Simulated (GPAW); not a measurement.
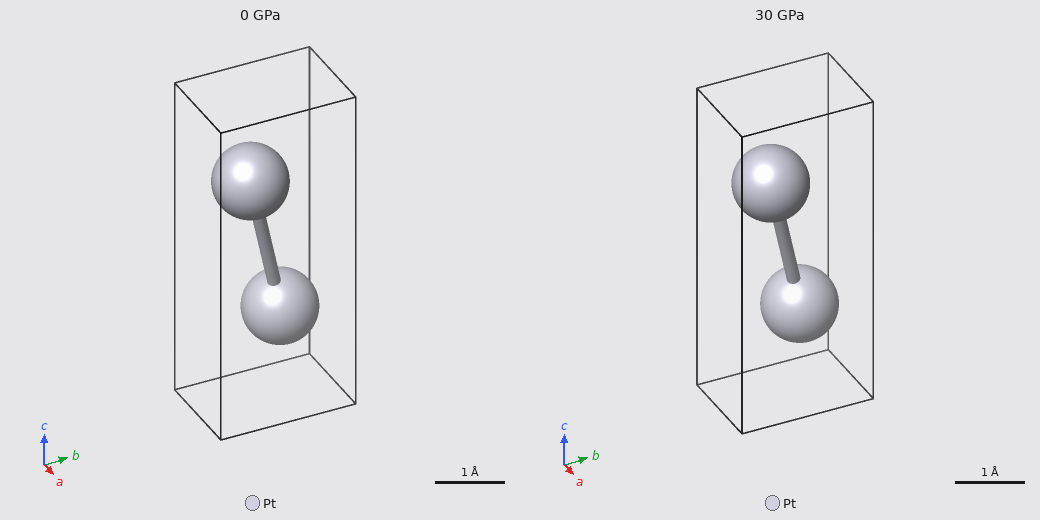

Pt, hexagonal close-packed (Mg type), space group P6₃/mmc (No. 194), relaxed (cell and atoms) under a series of hydrostatic pressures; the conventional cell is drawn at the lowest and the highest, to one scale (sticks follow a distance rule). The start was a structure listed in the Materials Project. This isn't the form of Pt at room conditions, which is fcc.

Alike in all runs: GPAW 26.7.0; functional PBEsol; potentials PAW data sets generated in the run's folder for this functional; cutoff 600 eV; k mesh 8 × 8 × 4 on the run's cell of 2 atoms; occupations fermi-dirac, width 0.05 eV; no spin polarisation; no spin-orbit coupling.

| pressure (GPa) | volume (Å³/atom) | a (Å) | c (Å) |
| --- | --- | --- | --- |
| 0.0 | 15.123 | 2.741 | 4.649 |
| 2.0 | 15.018 | 2.736 | 4.635 |
| 4.9 | 14.872 | 2.727 | 4.617 |
| 9.9 | 14.636 | 2.714 | 4.587 |
| 19.9 | ? | ? | ? |
| 29.9 | 13.883 | 2.671 | 4.495 |

### What equation of state do the given rows imply, and what volume does it predict for the missing row?

The fit gives V0 = 15.12 Å³/atom, B0 = 277 GPa and B0′ = 5.4, which puts the volume at 19.9 GPa at 14.23 Å³/atom. The run gave volume 14.231 Å³/atom; a 2.691 Å; c 4.538 Å.

### Which axis yields most up to 30 GPa?

The c axis: a −2.6 %, c −3.3 %, against −8.2 % in volume.

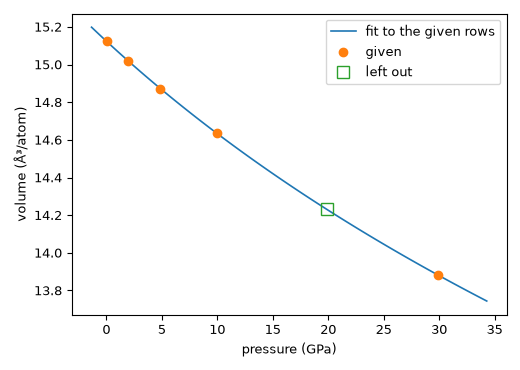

Volume against pressure, with the fit. The structure was kept in its own symmetry, so a change to another phase within this range wouldn't be seen.

Caveat: the grids may change between steps; spin-orbit coupling is left out, which matters for Pt, if less for volumes and forces than for levels.

Cost: 6 timed runs behind this (PBEsol cell relaxation; inputs of 2 atoms) took 35 to 47 s of wall time each (median 42 s), on one thread of AMD EPYC 9R45 (Zen 5). The hosts were shared, so the times are rough.
